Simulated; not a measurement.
## Run report: TiO2, geometry relaxation (part 1 of 2)

The run: geometry relaxation of TiO2 (6 atoms in the cell). Method and program: DFT PBEsol, scalar-relativistic, plane waves, PAW, no spin polarisation.

The structure derives from an entry of the Crystallography Open Database. Figures and captions count atoms from 1; the log counts them from 0 in places.

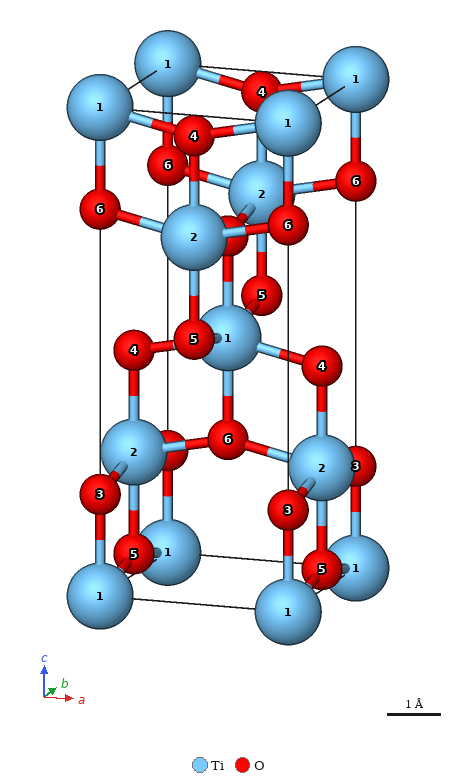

Figure 1. The starting structure (ball-and-stick view of the cell 2 times as large as that of the calculation, set on its symmetry axes, seen slightly off an axis; atoms are numbered from 1 in the order of the input). An atom can appear more than once, as a periodic image.

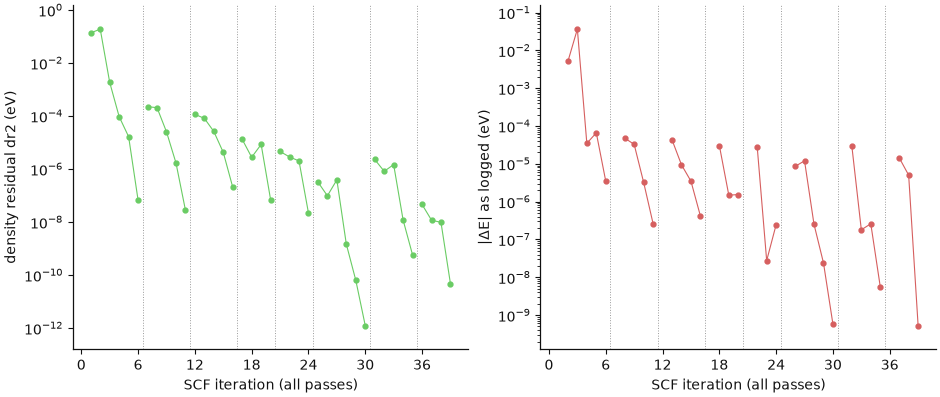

Figure 2. Convergence of the self-consistent field: density residual dr2 and size of the energy change against the SCF iteration. The dotted lines part the SCF passes of the relaxation: geometry steps, rejected trials and re-solves on a re-selected basis. The 8 passes take 4 to 6 iterations each, 39 in all.

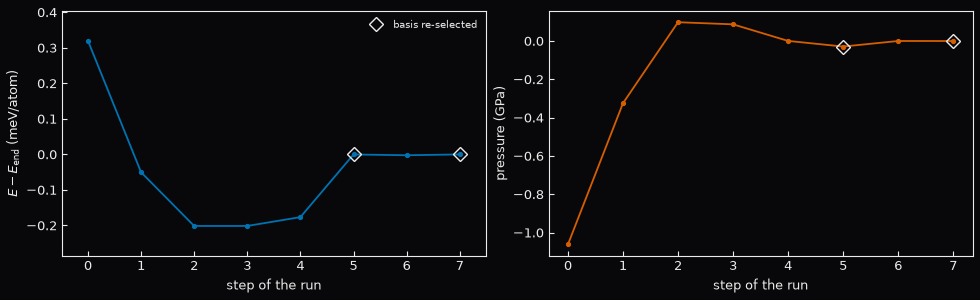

Figure 3. Progress of the relaxation, step by step (the first geometry is step 0 here and step 1 in the log). The energy falls by 0.3 meV per atom in 5 geometry steps. The largest force component goes from 0.0092 to under 0.0001 eV/Å. The pressure goes from −1.06 to 0.00 GPa. The largest moves relative to the cell, 0.005 Å, are those of O3, O4, O5 and O6. Ti stays in place. Cell: a = b 3.784 → 3.770 Å (−0.4 %), c 9.515 → 9.552 Å (+0.4 %). Volume −0.4 %. Distances before and after: Ti1–O4 1.934 → 1.928 Å. The space group stays I4_1/amd (No. 141). The energy change given includes the shifts at the re-selections in mid-walk, which come without any move. A last SCF at the same geometry on a re-selected plane-wave basis shifts the energy by +0.0 meV per atom. (Atoms are counted from 1 in the order of the input.)

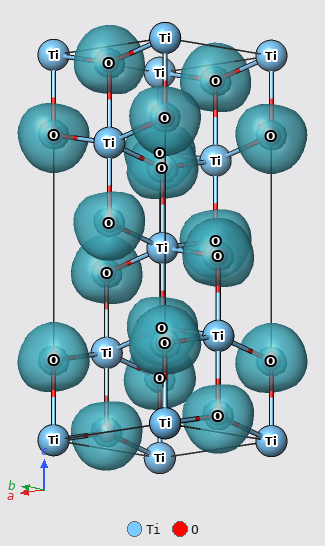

Figure 4. Isosurface of the ELF at 0.7 (cyan), seen at an oblique angle. Core shells and regions of very low density are left out. Sticks mark near contacts. The outline is the cell set on symmetry axes. Profiles from the grid: Ti–O (1.93 Å): the ELF is about 0.20 at the midpoint. Ti–O (1.98 Å): the ELF is about 0.20 at the midpoint. The fields are those of the smooth PAW valence density.

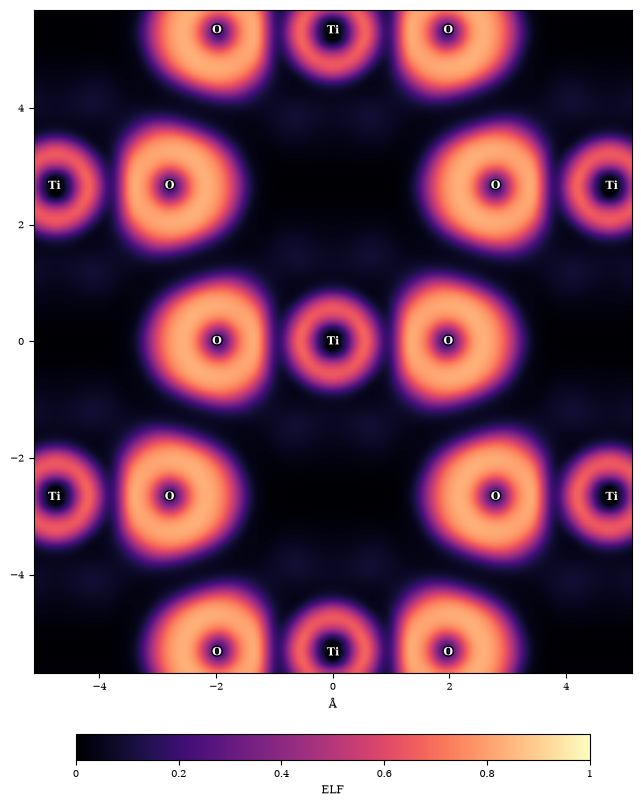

Figure 5. Electron localisation function on the (110) plane of the conventional cell. The section cuts through Ti and O sites. Ti–O (1.98 Å): the ELF is about 0.20 at the midpoint. The strong features right at Ti lie inside the PAW spheres (semicore, d or f shells) and say nothing about bonding.

The input and output of the run follow.

Input file
```yaml
crystal:
  lattice:
    - [-1.8921, 1.8921, 4.7573]
    - [1.8921, -1.8921, 4.7573]
    - [1.8921, 1.8921, -4.7573]
  atoms:
    - { symbol: Ti, position: [0.0, 0.0, 0.0] }
    - { symbol: Ti, position: [0.75, 0.25, 0.5] }
    - { symbol: O, position: [0.2081, 0.2081, 0.0] }
    - { symbol: O, position: [0.9581, 0.4581, 0.5] }
    - { symbol: O, position: [0.5419, 0.0419, 0.5] }
    - { symbol: O, position: [0.7919, 0.7919, 0.0] }
basis:
  ecutwfc: 420
kpoints:
  mp_grid: { grid: [10, 10, 10] }
hamiltonian:
  xc: pbesol
scf:
  occupations: { method: gaussian, width: 0.02 }
output:
  forces: true
  stress: true
  eigenvalues: true
  write_density: true
  write_potential: true
  elf: true
  volumetric_format: npy
relax:
  adjacent_minimum: "off"
  f_tol: 0.005
  max_steps: 80
  cell: { stress_tol: 0.05 }
```

Launch command:
```bash
dft run input.yaml --threads 4 --pin off --max-ram 10240MiB --backend cpu --events-out ev --progress --plain --runs-dir out
```

Log
```
Engine: dft, aarch64-unknown-linux-gnu
Pseudopotentials: kind: paw
Pseudopotential: Ti, paw, valence charge 12, recommended cutoff 420 eV (normal), Ti.paw
Pseudopotential: O, paw, valence charge 6, recommended cutoff 420 eV (normal), O.paw
Functional definition: PBEsol
  exchange = pbesol_x
  correlation = pbesol_c
Crystal: 6 atoms, lattice volume = 68.125 Å³
Basis set: ecut = 420 eV, 1315 PW (Γ), exchange–correlation on 80×80×80 points (8 copies of the dense FFT grid, shifted against one another)
Bands: 30, of which v1, the nominal top of the filled ones, is band 24 counted from 1 (23 counted from 0)
Symmetry: 16 space group operations
Space group: I41/amd (ITA 141), of the structure as read, at distance tolerance 4.1e-5 Å
k-points: 102 of 1000
Non-local potential: Ti, projectors of the file, l = 0: 3, l = 1: 2, l = 2: 3, l = 3: 1
Non-local potential: O, projectors of the file, l = 0: 2, l = 1: 2, l = 2: 1
PAW form: soft (Blöchl's): semilocal exchange-correlation on the pseudo side does not see the compensation charge
PAW frozen core: Ti, regenerated for the run's functional, and the local potential with it (the file was generated under x = pbe(κ = 0.804, μ = 0.2195149727645171), c = pbe(β = 0.06672455060314922))
PAW frozen core: O, regenerated for the run's functional, and the local potential with it (the file was generated under x = pbe(κ = 0.804, μ = 0.2195149727645171), c = pbe(β = 0.06672455060314922))
PAW one-centre angular grid: Ti, 590 points (default); XC on 64 Gauss nodes
PAW one-centre angular grid: O, 110 points (default); XC on 64 Gauss nodes
Initial density: superposition of atomic densities (neutral atoms: chi_scale 0, normalization atom), corrected by the library's trained network
Initial wavefunctions: pseudopotential atomic-orbital guess
Functional: x = pbesol(κ = 0.804, μ = 0.12345679012345678), c = pbesol(β = 0.046)
SCF iter   1: F=—  HF=-7199.762738 eV  |F-HF|=—  |Δ(HF+E_count)|=         —  Δρ=1.61e-2  dr2=1.36e-1  ethr=1.77e-3  ⟨swp⟩=5.6  Hψ=12807  notcnv=0
preconditioner: auto → none  [insulator: Δε(μ)=1.938 eV  Ē_g=9.555 eV  σ=0.020 eV  W_gap=1.00  n_scr=14 (ndim 8)  ℏωp=25.4 eV  f_vac=0.102  D(μ)=0.00/eV (n_scr^D=0)  ε∞_Penn≈8.1]
SCF iter   2: F=—  HF=-7199.767834 eV  |F-HF|=—  |Δ(HF+E_count)|=   5.10e-3  Δρ=1.68e-2  dr2=1.89e-1  ethr=2.84e-4  ⟨swp⟩=2.0  Hψ=5935  notcnv=0  defer=165
SCF iter   3: F=—  HF=-7199.731326 eV  |F-HF|=—  |Δ(HF+E_count)|=   3.65e-2  Δρ=2.22e-3  dr2=1.85e-3  ethr=2.84e-4  ⟨swp⟩=2.0  Hψ=4576  notcnv=0  defer=165
SCF iter   4: F=—  HF=-7199.731291 eV  |F-HF|=—  |Δ(HF+E_count)|=   3.48e-5  Δρ=6.87e-4  dr2=9.41e-5  ethr=3.86e-6  ⟨swp⟩=2.0  Hψ=5495  notcnv=0  defer=165
SCF iter   5: F=—  HF=-7199.731357 eV  |F-HF|=—  |Δ(HF+E_count)|=   6.60e-5  Δρ=1.54e-4  dr2=1.65e-5  ethr=1.96e-7  ⟨swp⟩=2.3  Hψ=4730  notcnv=0  defer=165
SCF iter   6: F=-7199.731354 eV  HF=-7199.731354 eV  |F-HF|=3.42e-8  |Δ(HF+E_count)|=   3.47e-6  Δρ=1.64e-5  dr2=6.64e-8  ethr=2.08e-10  ⟨swp⟩=11.3  Hψ=23192  notcnv=0
SCF 1 converged in 6 iterations: F = -7199.731354 eV  dr2 = 6.64e-8
  greatest PAW one-centre occupation: 0.999 electrons in one spin orbital (limit 2), on the Ti atom at site 1 (counted from 0), in its partial waves of l = 0
relax step   1: F+E_penalty+E_count = -7199.73135394 eV  Δ(F+E_penalty+E_count) = +0.000e0 eV  max|allowed force component| = 9.169e-3 eV/Å  Δτ_max = 0.0000 Å  P = -1.062 GPa  Ω = 68.125 Å³  (6 SCF iters, dr2 threshold 1.00e-7 eV, accepted)
Crystal: 6 atoms, lattice volume = 67.921 Å³
Initial density: handed on by an earlier stage of this run
Initial wavefunctions: those handed on with the density
iter 1 solved again at ethr=5.29e-7 eV; its pass at ethr=3.10e-3 eV (dr2=2.54e-4 eV) is discarded
SCF iter   1: F=—  HF=-7199.733658 eV  |F-HF|=—  |Δ(HF+E_count)|=         —  Δρ=6.41e-4  dr2=2.23e-4  ethr=5.29e-7  ⟨swp⟩=2.0  Hψ=17114  notcnv=0
preconditioner: auto → none  [insulator: Δε(μ)=2.104 eV  Ē_g=9.659 eV  σ=0.020 eV  W_gap=1.00  n_scr=14 (ndim 8)  ℏωp=25.5 eV  f_vac=0.096  D(μ)=0.00/eV (n_scr^D=0)  ε∞_Penn≈8.0]
SCF iter   2: F=—  HF=-7199.733610 eV  |F-HF|=—  |Δ(HF+E_count)|=   4.79e-5  Δρ=5.57e-4  dr2=2.06e-4  ethr=4.65e-7  ⟨swp⟩=2.0  Hψ=4692  notcnv=0
SCF iter   3: F=—  HF=-7199.733578 eV  |F-HF|=—  |Δ(HF+E_count)|=   3.27e-5  Δρ=2.01e-4  dr2=2.52e-5  ethr=4.29e-7  ⟨swp⟩=2.0  Hψ=4279  notcnv=0
SCF iter   4: F=—  HF=-7199.733574 eV  |F-HF|=—  |Δ(HF+E_count)|=   3.25e-6  Δρ=5.80e-5  dr2=1.70e-6  ethr=5.24e-8  ⟨swp⟩=2.1  Hψ=4024  notcnv=0
SCF iter   5: F=-7199.733575 eV  HF=-7199.733575 eV  |F-HF|=2.38e-8  |Δ(HF+E_count)|=   2.62e-7  Δρ=8.93e-6  dr2=2.83e-8  ethr=1.25e-9  ⟨swp⟩=10.0  Hψ=21674  notcnv=0
SCF 2 converged in 5 iterations: F = -7199.733575 eV  dr2 = 2.83e-8
relax step   2: F+E_penalty+E_count = -7199.73357458 eV  Δ(F+E_penalty+E_count) = -2.221e-3 eV  max|allowed force component| = 5.611e-3 eV/Å  Δτ_max = 0.0012 Å  P = -0.325 GPa  Ω = 67.921 Å³  energy of the carried Pulay correction = +9.337e-4 eV  (5 SCF iters, dr2 threshold 6.00e-7 eV, accepted)
Crystal: 6 atoms, lattice volume = 67.817 Å³
iter 1 solved again at ethr=2.27e-7 eV; its pass at ethr=3.10e-3 eV (dr2=1.09e-4 eV) is discarded
SCF iter   1: F=—  HF=-7199.734539 eV  |F-HF|=—  |Δ(HF+E_count)|=         —  Δρ=5.09e-4  dr2=1.15e-4  ethr=2.27e-7  ⟨swp⟩=2.6  Hψ=17573  notcnv=0
preconditioner: auto → none  [insulator: Δε(μ)=2.114 eV  Ē_g=9.673 eV  σ=0.020 eV  W_gap=1.00  n_scr=14 (ndim 8)  ℏωp=25.5 eV  f_vac=0.096  D(μ)=0.00/eV (n_scr^D=0)  ε∞_Penn≈8.0]
SCF iter   2: F=—  HF=-7199.734496 eV  |F-HF|=—  |Δ(HF+E_count)|=   4.31e-5  Δρ=3.61e-4  dr2=8.13e-5  ethr=2.27e-7  ⟨swp⟩=2.0  Hψ=4692  notcnv=0
SCF iter   3: F=—  HF=-7199.734486 eV  |F-HF|=—  |Δ(HF+E_count)|=   9.42e-6  Δρ=2.08e-4  dr2=2.60e-5  ethr=1.69e-7  ⟨swp⟩=2.1  Hψ=4644  notcnv=0
SCF iter   4: F=—  HF=-7199.734483 eV  |F-HF|=—  |Δ(HF+E_count)|=   3.48e-6  Δρ=8.82e-5  dr2=4.21e-6  ethr=5.43e-8  ⟨swp⟩=2.0  Hψ=3488  notcnv=0
SCF iter   5: F=-7199.734482 eV  HF=-7199.734482 eV  |F-HF|=1.11e-7  |Δ(HF+E_count)|=   4.17e-7  Δρ=1.98e-5  dr2=2.05e-7  ethr=1.25e-9  ⟨swp⟩=7.3  Hψ=20373  notcnv=0
SCF 3 converged in 5 iterations: F = -7199.734482 eV  dr2 = 2.05e-7
relax step   3: F+E_penalty+E_count = -7199.73448215 eV  Δ(F+E_penalty+E_count) = -9.076e-4 eV  max|allowed force component| = 5.787e-3 eV/Å  Δτ_max = 0.0017 Å  P = +0.098 GPa  Ω = 67.817 Å³  energy of the carried Pulay correction = +1.408e-3 eV  (5 SCF iters, dr2 threshold 6.00e-7 eV, accepted)
Crystal: 6 atoms, lattice volume = 67.836 Å³
iter 1 solved again at ethr=1.70e-8 eV; its pass at ethr=3.10e-3 eV (dr2=8.14e-6 eV) is discarded
SCF iter   1: F=—  HF=-7199.734513 eV  |F-HF|=—  |Δ(HF+E_count)|=         —  Δρ=2.09e-4  dr2=1.31e-5  ethr=1.70e-8  ⟨swp⟩=3.0  Hψ=18592  notcnv=0
preconditioner: auto → none  [insulator: Δε(μ)=2.117 eV  Ē_g=9.673 eV  σ=0.020 eV  W_gap=1.00  n_scr=14 (ndim 8)  ℏωp=25.5 eV  f_vac=0.096  D(μ)=0.00/eV (n_scr^D=0)  ε∞_Penn≈8.0]
SCF iter   2: F=—  HF=-7199.734482 eV  |F-HF|=—  |Δ(HF+E_count)|=   3.05e-5  Δρ=8.85e-5  dr2=2.76e-6  ethr=1.70e-8  ⟨swp⟩=2.0  Hψ=4690  notcnv=0
SCF iter   3: F=—  HF=-7199.734484 eV  |F-HF|=—  |Δ(HF+E_count)|=   1.48e-6  Δρ=1.12e-4  dr2=8.44e-6  ethr=5.75e-9  ⟨swp⟩=2.4  Hψ=5207  notcnv=0  recentre
SCF iter   4: F=-7199.734482 eV  HF=-7199.734482 eV  |F-HF|=2.36e-9  |Δ(HF+E_count)|=   1.54e-6  Δρ=1.41e-5  dr2=6.94e-8  ethr=4.69e-10  ⟨swp⟩=7.0  Hψ=20863  notcnv=0
SCF 4 converged in 4 iterations: F = -7199.734482 eV  dr2 = 6.94e-8
relax step   4: F+E_penalty+E_count = -7199.73448242 eV  Δ(F+E_penalty+E_count) = -2.765e-7 eV  max|allowed force component| = 9.276e-4 eV/Å  Δτ_max = 0.0011 Å  P = +0.087 GPa  Ω = 67.836 Å³  energy of the carried Pulay correction = +1.324e-3 eV  (4 SCF iters, dr2 threshold 2.25e-7 eV, accepted)
Crystal: 6 atoms, lattice volume = 67.872 Å³
iter 1 solved again at ethr=1.06e-8 eV; its pass at ethr=3.10e-3 eV (dr2=5.10e-6 eV) is discarded
SCF iter   1: F=—  HF=-7199.734361 eV  |F-HF|=—  |Δ(HF+E_count)|=         —  Δρ=1.16e-4  dr2=4.57e-6  ethr=1.06e-8  ⟨swp⟩=3.0  Hψ=18061  notcnv=0
preconditioner: auto → none  [insulator: Δε(μ)=2.119 eV  Ē_g=9.671 eV  σ=0.020 eV  W_gap=1.00  n_scr=14 (ndim 8)  ℏωp=25.5 eV  f_vac=0.096  D(μ)=0.00/eV (n_scr^D=0)  ε∞_Penn≈8.0]
SCF iter   2: F=—  HF=-7199.734333 eV  |F-HF|=—  |Δ(HF+E_count)|=   2.81e-5  Δρ=7.55e-5  dr2=2.84e-6  ethr=9.52e-9  ⟨swp⟩=2.0  Hψ=4692  notcnv=0
SCF iter   3: F=—  HF=-7199.734333 eV  |F-HF|=—  |Δ(HF+E_count)|=   2.76e-8  Δρ=5.71e-5  dr2=2.01e-6  ethr=5.92e-9  ⟨swp⟩=2.0  Hψ=4687  notcnv=0
SCF iter   4: F=-7199.734333 eV  HF=-7199.734333 eV  |F-HF|=6.17e-9  |Δ(HF+E_count)|=   2.46e-7  Δρ=8.76e-6  dr2=2.18e-8  ethr=9.99e-11  ⟨swp⟩=7.0  Hψ=20227  notcnv=0
SCF 5 converged in 4 iterations: F = -7199.734333 eV  dr2 = 2.18e-8
relax step   5: F+E_penalty+E_count = -7199.73433301 eV  Δ(F+E_penalty+E_count) = +1.494e-4 eV  max|allowed force component| = 3.243e-6 eV/Å  Δτ_max = 0.0008 Å  P = +0.000 GPa  Ω = 67.872 Å³  energy of the carried Pulay correction = +1.156e-3 eV  (4 SCF iters, dr2 threshold 4.79e-8 eV, accepted)
Initial wavefunctions: pseudopotential atomic-orbital guess (no wavefunctions were taken with the density)
iter 1 solved again at ethr=8.25e-9 eV; its pass at ethr=3.10e-3 eV (dr2=3.96e-6 eV) is discarded
```
